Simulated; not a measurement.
# Calculations on As2Ru

## 1. Relaxation

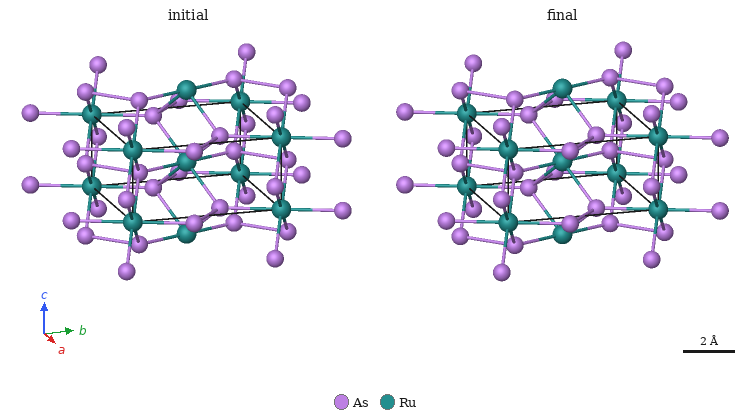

The structure of a crystal of As2Ru (set up in Pnnm) before (left) and after (right) a relaxation, at one scale.

The picture is a ball-and-stick view of the cell of the calculation, seen slightly off an axis.

Theory: DFT PBE, scalar-relativistic, plane waves, PAW.

The input:
```yaml
crystal:
  lattice:
    - [5.4279, 0.0, 0.0]
    - [0.0, 6.1834, 0.0]
    - [0.0, 0.0, 2.9685]
  atoms:
    - { symbol: As, position: [0.17, 0.3666, 0.0] }
    - { symbol: As, position: [0.83, 0.6334, 0.0] }
    - { symbol: As, position: [0.67, 0.1334, 0.5] }
    - { symbol: As, position: [0.33, 0.8666, 0.5] }
    - { symbol: Ru, position: [0.0, 0.0, 0.0] }
    - { symbol: Ru, position: [0.5, 0.5, 0.5] }
basis:
  ecutwfc: 420
kpoints:
  mp_grid: { grid: [8, 6, 12] }
hamiltonian:
  xc: pbe
scf:
  occupations: { method: gaussian, width: 0.02 }
output:
  forces: true
  stress: true
  eigenvalues: true
relax:
  adjacent_minimum: "off"
  f_tol: 0.005
  max_steps: 80
  cell: { stress_tol: 0.05 }
```

> Summarise the run.

The energy falls by 9.4 meV per atom in 5 accepted moves (6 points after the start). The largest force component goes from 0.16 to 0.0011 eV/Å. Pressure: 5.37 GPa at the start and 0.00 GPa at the end. The SCF was repeated once at an unchanged geometry on a basis and grid sized afresh for the cell, which shifted the energy by 0.1 meV per atom at most. The largest moves relative to the cell, 0.009 Å, are those of As1, As2, As3 and As4. As3 goes roughly along [1 1 0]. Ru stays in place. The volume changes by +3.4 %, with a 5.428 → 5.483 Å (+1.0 %), b 6.183 → 6.239 Å (+0.9 %), c 2.969 → 3.010 Å (+1.4 %). Some distances before and after: As1–As2 2.475 → 2.517 Å, As1–Ru6 2.468 → 2.495 Å, As1–Ru5 2.447 → 2.465 Å. The space group stays Pnnm (No. 58).

## 2. Relaxation

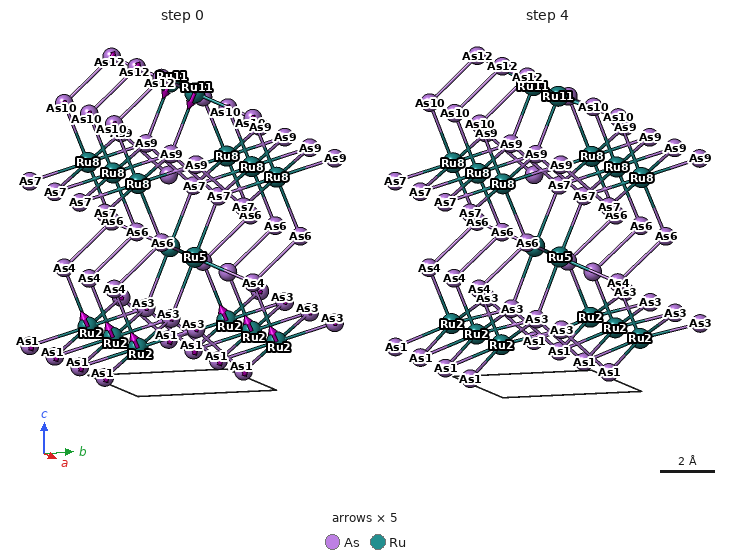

The structure of a slab of composition As₂Ru (cut from the Pnnm phase) before (left) and after (right) a relaxation, at one scale. The purple arrows give the displacements, magnified 5 times.

The picture is a ball-and-stick view of the 2 × 1 repeat of the cell, outlined in the plane, without the vacuum, seen slightly off an axis.

Case: (0 1 0) slab, atoms relaxed. The slab is the (0 1 0) face of As2Ru.

The calculation used an electronic-structure code, DFT PBE, scalar-relativistic, plane waves, PAW.

Input
```yaml
crystal:
  lattice:
    - [3.0101517626, 0.0, 0.0]
    - [0.0, 5.4829175833, 0.0]
    - [0.0, 0.0, 26.037773058]
  atoms:
    - { symbol: As, position: [0.5, 0.6709629176, 0.2880430666] }
    - { symbol: Ru, position: [0.0, 0.0, 0.3202920226] }
    - { symbol: As, position: [0.5, 0.3290370824, 0.3525409785] }
    - { symbol: As, position: [0.0, 0.8290370824, 0.4078483849] }
    - { symbol: Ru, position: [0.5, 0.5, 0.4400973409] }
    - { symbol: As, position: [0.0, 0.1709629176, 0.4723462968] }
    - { symbol: As, position: [0.5, 0.6709629176, 0.5276537032] }
    - { symbol: Ru, position: [0.0, 0.0, 0.5599026591] }
    - { symbol: As, position: [0.5, 0.3290370824, 0.5921516151] }
    - { symbol: As, position: [0.0, 0.8290370824, 0.6474590215] }
    - { symbol: Ru, position: [0.5, 0.5, 0.6797079774] }
    - { symbol: As, position: [0.0, 0.1709629176, 0.7119569334] }
basis:
  ecutwfc: 420
kpoints:
  mp_grid: { grid: [11, 7, 1] }
hamiltonian:
  xc: pbe
scf:
  occupations: { method: gaussian, width: 0.05 }
output:
  forces: true
  eigenvalues: true
relax:
  adjacent_minimum: "off"
  f_tol: 0.02
  max_steps: 60
efield:
  axis: 3
  dipole_correction: true
```

**Summarise the run.**

The largest moves relative to the layer's centre, 0.14 Å, are those of Ru2 and Ru11. Ru2 goes at 24° to the normal (+c side). By element the largest moves are Ru 0.14 Å, As 0.05 Å. The cell stays as it was. Among the contacts that change: As9–Ru11 2.465 → 2.332 Å, As3–Ru5 2.465 → 2.493 Å, As7–Ru8 2.495 → 2.475 Å, As10–As12 2.517 → 2.537 Å. Among the angles between lasting bonds that change: As10–Ru11–As12 180.0° → 171.6°, As9–Ru11–As12 92.1° → 96.6°, As10–As12–Ru11 108.3° → 103.8°. The energy falls by 0.318 eV per cell of the calculation in 4 geometry steps. The largest force component goes from 1.7 to 0.0039 eV/Å. The run took about 14 core-minutes on a shared host.

## 3. A change

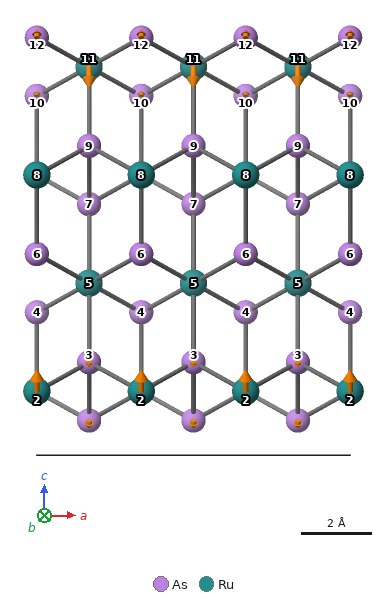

A (0 1 0) slab of As$_{2}$Ru as cut from the relaxed bulk. The orange arrows show how the atoms are displaced, magnified 5 times. Style: ball-and-stick. Shown: the 3 × 1 repeat of the cell, outlined in the plane, without the vacuum, along the b axis.

Level of theory: DFT PBE, scalar-relativistic, plane waves, PAW. Settings: plane-wave cutoff 420 eV; occupations gaussian; no spin polarisation. The k-mesh is chosen for each cell (8×6×12, 11×7×1). Smearing widths differ between the runs.

What was done to the structure, and with what result?

The atoms of the slab are relaxed at the bulk's in-plane cell. The surface energy (mean of the two faces) falls from 1.44 to 1.29 J/m². The top spacing, between the As and Ru planes, goes from 0.84 to 1.01 Å (+20.7 %), the bottom one (As to Ru) from 0.84 to 1.01 Å (+20.7 %). The cell stays as it was. The largest moves relative to the layer's centre, 0.14 Å, are those of Ru atoms. Largest moves by element: Ru 0.14 Å, As 0.05 Å. Some distances before and after: As–Ru 2.465 → 2.332 to 2.493 Å, As–Ru 2.495 → 2.475 to 2.503 Å, As–As 2.517 → 2.527 to 2.537 Å.
